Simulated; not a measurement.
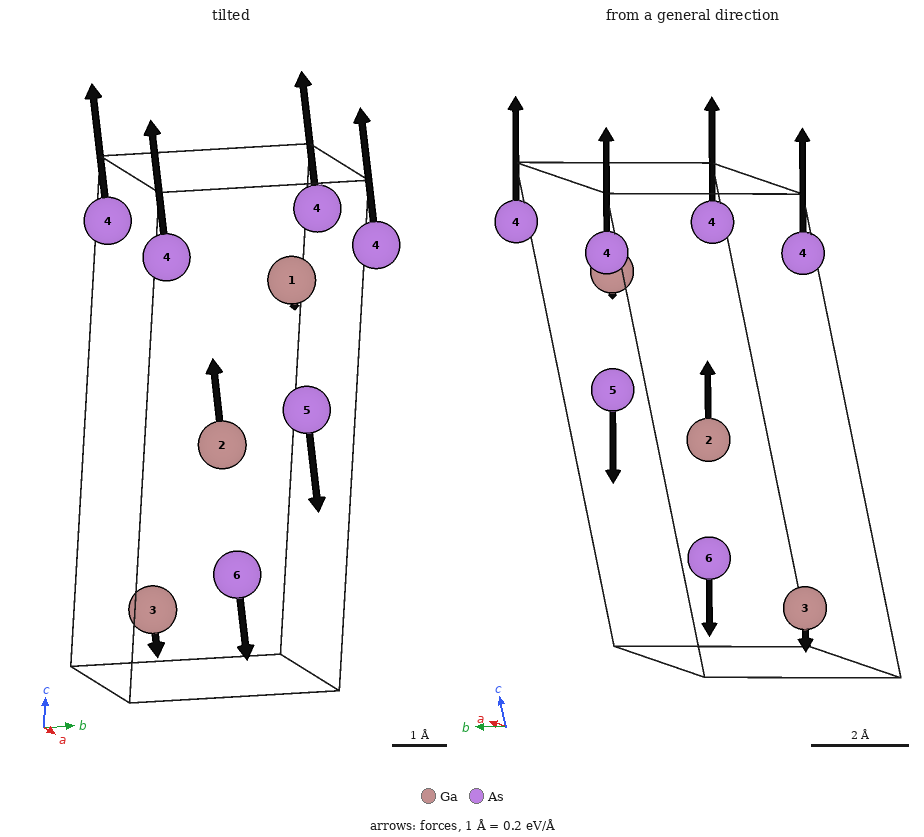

Drawn in the spheres-only manner and seen slightly off an axis and from a general direction. The edges of the cell (the run's own, in a reduced setting) are marked. The arrows are the computed forces on the atoms.

System: GaAs. All computed values are from DFT PBE, scalar-relativistic, plane waves, PAW. Settings: a kinetic-energy cutoff of 420 eV, k-points about 0.20 Å⁻¹ apart, Gaussian smearing of 0.03 eV, no spin polarisation.

> Judging by the arrows, is the geometry relaxed?

No. The atoms still feel forces of up to about 0.44 eV/Å, far above a usual threshold of 0.01 to 0.03 eV/Å.

> Where is the maximum force, and how large is it?

As4, about 0.44 eV/Å.

The cell started as a structure as deposited in the Crystallography Open Database. The cell was then strained or its atoms displaced on purpose. The program was used for an electronic-structure calculation on it.

Run time: the PBE single point behind this (6 atoms in its input) took 26 s of wall time on 2 threads of AMD EPYC 7R43 (Zen 3), with a peak memory of 0.77 GiB. The host was shared with other jobs. The program was a development build.
